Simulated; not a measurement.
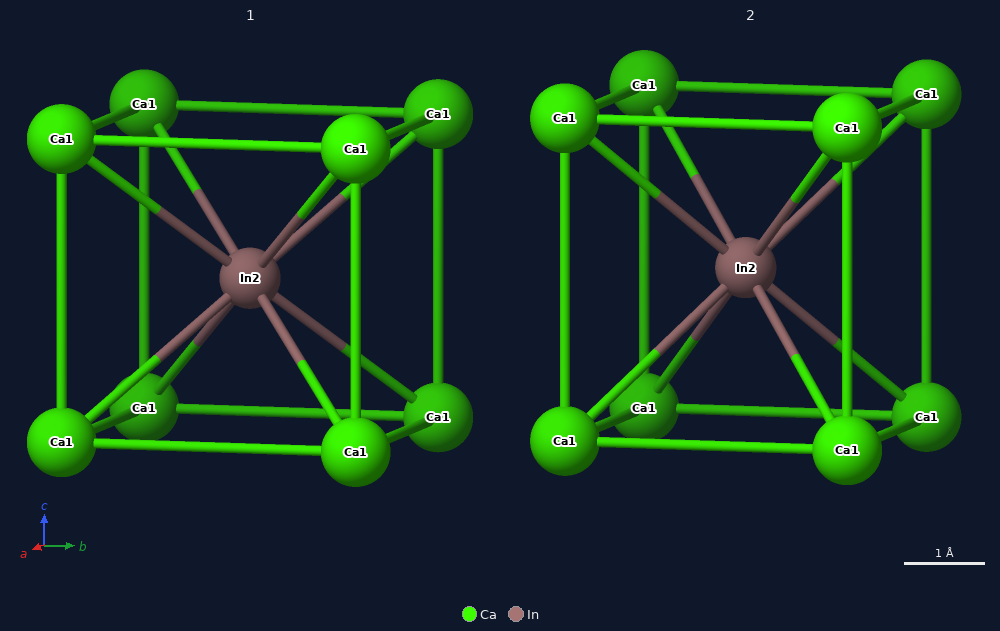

Two geometries of solid CaIn (set up in Pm-3m): one is the relaxed structure, the other was perturbed away from it. A ball-and-stick model of the cell of the calculation, seen slightly off an axis.

The calculation used an electronic-structure code, DFT PBE, scalar-relativistic, plane waves, PAW. Settings: plane-wave cutoff 420 eV; k-point mesh 12 × 12 × 12; occupations gaussian; smearing width 0.1 eV; no spin polarisation.

Question: Which is the distorted one, and what does the distortion cost?

Answer: Structure 2 is the perturbed one. Biaxial strain in the a–b plane, −4.0 %, is applied. The c axis and the atoms are relaxed. It costs 7.0 meV per atom. The pressure goes from 0.0 to 0.8 GPa. The principal stresses (compression positive) are 0.0 GPa along c and 1.2 GPa across it. Both are metals. The volume changes by −2.0 %, with a = b 3.862 → 3.708 Å (−4.0 %), c 3.862 → 4.109 Å (+6.4 %). The atoms keep their places relative to the cell (all moves are under 0.005 Å). Among the bonded contacts that change: Ca–Ca 3.862 → 3.708 to 4.109 Å, Ca–In 3.345 → 3.331 Å. The space group (tolerance 0.01 Å) goes from Pm-3m (No. 221) to P4/mmm (No. 123).

Wall times with 2 atoms in the input, where recorded: PBE single point, 4.6 s; PBE cell relaxation, 59 s. They ran on one thread (processor not recorded). Launch command: `dft run input.yaml --threads 1 --pin off --max-ram 1331MiB --backend cpu --events-out ev --progress --plain --runs-dir out`. Each time covers all that its run computed. The program was a development build.
